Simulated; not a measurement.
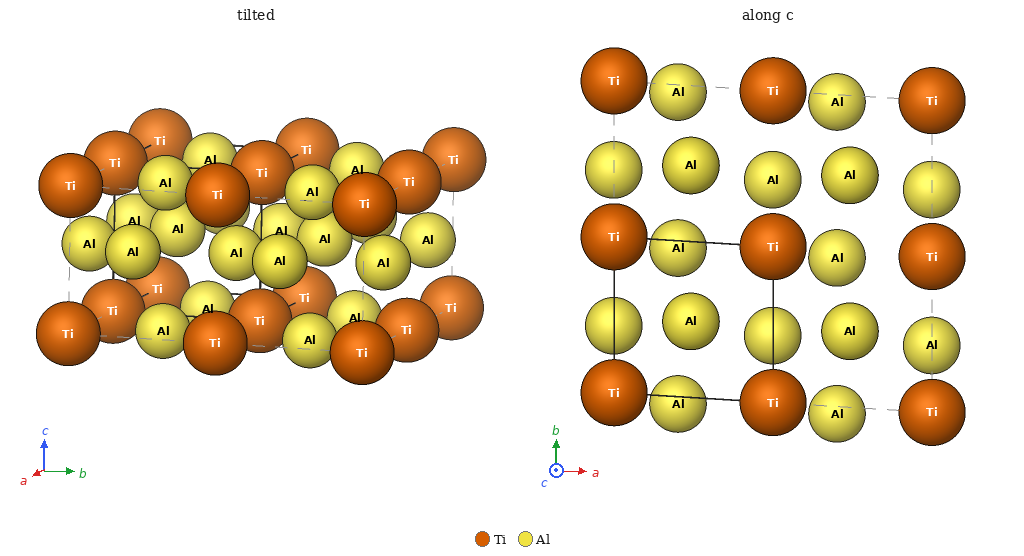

Spheres-only representation of a periodic structure, projected slightly off an axis and along the c axis. The unit cell (solid box) is repeated to 2×2×1 cells.

It has the composition TiAl$_{3}$. Space group: P1, with no symmetry beyond the lattice. With Z = 1, the cell contains 1 Ti, 3 Al.

The initial geometry was a structure listed in the Materials Project. The cell was then strained or its atoms displaced on purpose. The program was used for an electronic-structure calculation on it.

At this level of theory the cell isn't at rest (compressed, at 19 GPa and force components up to 3.5 eV/Å), so its distances can differ from those at equilibrium, the more so the softer the solid.

Cost: the PBEsol single point behind this (4 atoms in its input) took 44 s on one thread (processor not recorded). The program was a development build.
